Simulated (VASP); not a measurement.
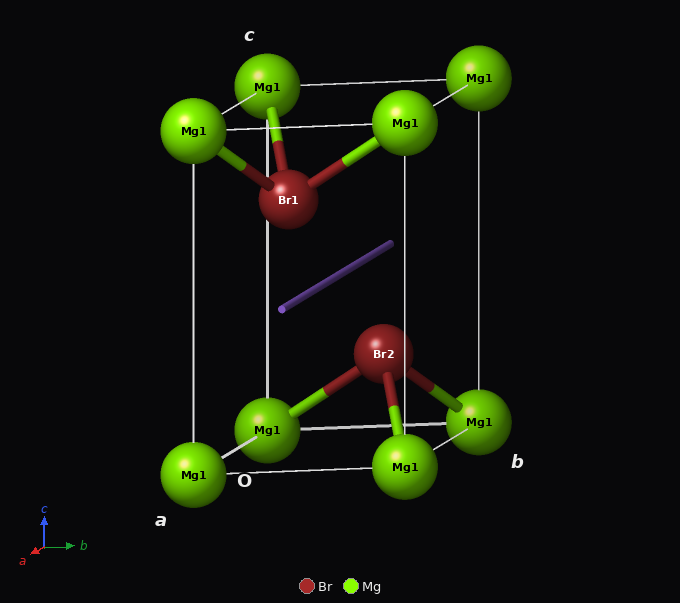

For MgBr2, an entry of the Crystallography Open Database, as set up for an electronic-structure calculation: the coloured rod is the axis of a symmetry operation of the crystal. Symmetry computed with spglib at a tolerance of 0.002 Å; standard conventional cell.

a = 3.810 Å, b = 3.810 Å, c = 6.260 Å, α = 90.00°, β = 90.00°, γ = 120.00°.

```
atom       x       y       z
 Br1  0.6667  0.3333  0.7500
 Br2  0.3333  0.6667  0.2500
 Mg1  0.0000  0.0000  0.0000
```

Take the operation x, y, z → x−y+1, −y+1, −z+1.

Q: What kind of operation is it, and where does it lie?

A: It is a 2₁ screw rotation with translation (1/2, 0, 0), about the line along [1 0 0] through (1/2, 1/2, 1/2).

Q: Onto which atom does it carry each atom (up to whole multiples of a, b and c)?

A: Br1 → Br2, Br2 → Br1, Mg1 → Mg1.

Q: What is the crystal's space group?

A: No. 164, P-3m1.

The PBE single point behind this (3 atoms in its input) took 19 s on one MPI rank of Intel Xeon Platinum 8559C (Emerald Rapids). Launch command: `mpirun -np 1 vasp_std > vasp.out`. The host was shared with other jobs.
